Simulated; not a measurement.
System: TaNi₃, space group Fmmm (No. 69).

The given structure:
```
Ta Ni
1.0
     0.00000    2.55115    3.70454
     2.54639    0.00000    3.70454
     2.54639    2.55115    0.00000
Ta Ni
1 3
Direct
  0.00000 0.00000 0.00000
  0.75000 0.75000 0.75000
  0.25000 0.25000 0.25000
  0.50000 0.50000 0.50000
```

Calculation: plane-wave DFT, collinear spins; energies at scaled volumes of the given cell, shape and fractions fixed, counted from the fit's minimum, third-order Birch-Murnaghan fit. Level: LDA, collinear spin.

k mesh 8×8×8; occupations Fermi–Dirac; smearing width 0.05 eV; potentials built-in PAW; wave cutoff 420 eV; density cutoff 1680 eV.

Describe the result: the energy against volume. The volume takes the values 11.31, 11.55, 11.79, 12.03, 12.27, 12.51, 12.75 Å³/atom.

A third-order Birch–Murnaghan fit gives V0 = 11.56 Å³/atom, B0 = 265 GPa and B′ = 4.6. The energy is 4.75 meV/atom at volume 11.31 Å³/atom and 84.76 meV/atom at 12.75 Å³/atom; the lowest computed point is at volume 11.55 Å³/atom (0.01 meV/atom), and no other minimum shows.

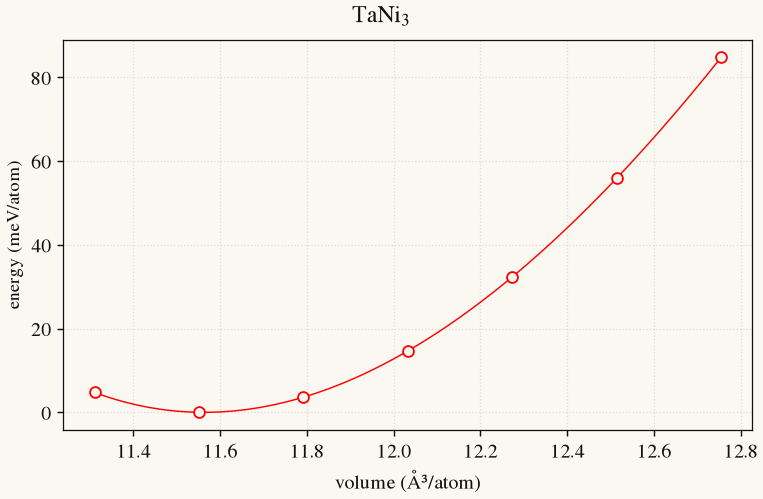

Caveats: shape and atomic fractions are frozen while scaling, which makes layered, chain and framework solids too stiff.

Time and hardware: a run of the LDA equation of state behind this (4 atoms in its input) took 2 min on 2 threads of Arm Neoverse V2. The host was shared, and the program was a development build.
